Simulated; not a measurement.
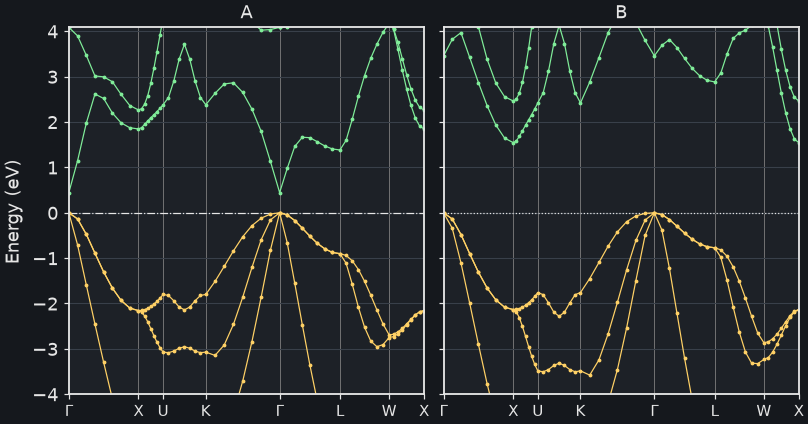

Band structures of two compounds with space group F-43m and 2 atoms in the cell that differ in one element, each in its own cell. Zero is the valence-band top, or the Fermi level for a metal. Level of theory: DFT with PBE, PAW plane waves, no spin polarisation.

Q: Which panel is which compound? They are AlP and InP.

A: A is InP; B is AlP. Gaps along the path: AlP 1.55 eV (indirect), at 20.0 Å³ per atom; InP 0.45 eV (direct), at 26.4 Å³ per atom. Going from Al to the heavier In narrows the gap by 1.10 eV.

InP: the structure was built from a prototype or by substitution, so it need not be a known phase.

Of two timed runs behind this (inputs of 2 atoms), the shorter took 22 s of wall time and the longer 26 s, on one thread (processor not recorded). The program was a development build.
